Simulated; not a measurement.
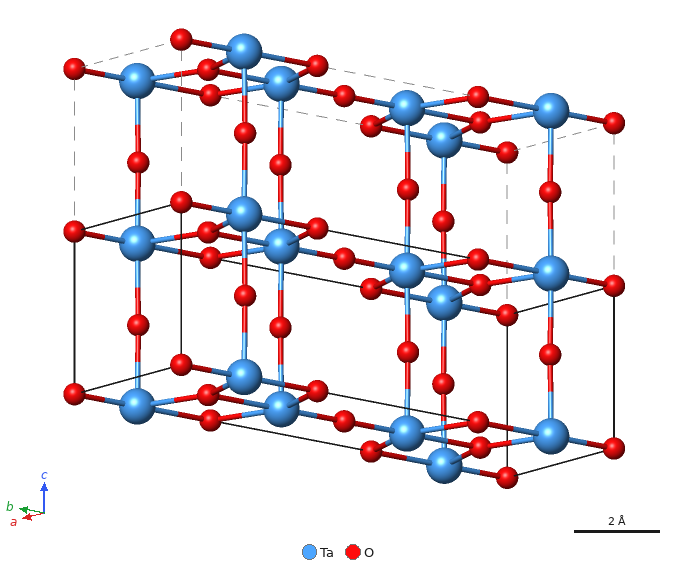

Structure drawing (ball-and-stick), viewed from a general direction. The structure is repeated 1×1×2 times; solid lines mark one conventional unit cell.

Ta2O5, space group Cmmm (No. 65), a = 3.95 Å, b = 13.43 Å, c = 3.97 Å, α = 90.00°, β = 90.00°, γ = 90.00°.

All computed values are from DFT r2SCAN, scalar-relativistic, plane waves, PAW. Settings: a kinetic-energy cutoff of 500 eV, k-points about 0.28 Å⁻¹ apart, Gaussian smearing of 0.02 eV, no spin polarisation.

Question: How large a gap does the method give, if there is one?

Answer: A semiconductor at this level, with a gap of 2.45 eV.

Question: State the hydrostatic pressure.

Answer: The computed pressure is -17.5 GPa (stretched: it would shrink). The stress isn't hydrostatic: its largest component is 20.6 GPa in size.

Provenance: a structure listed in the Materials Project. The cell was then strained or its atoms displaced on purpose. A calculation with the program used it as input.

At this level of theory the run's own cell isn't at rest (stretched, at -18 GPa), so its distances can differ from those at equilibrium, the more so the softer the solid.

Run time: the run behind this (7 atoms in its input, 2 SCF iterations) needed 39 s of wall time on 2 threads of virtual AMD Turin (Zen 5), with a peak memory of 0.7 GiB. The command was `dft run input.yaml --threads 2 --pin off --max-ram 5120MiB --backend cpu --events-out ev --progress --plain --runs-dir out`. The host was shared, so the time is rough. The program was a development build.
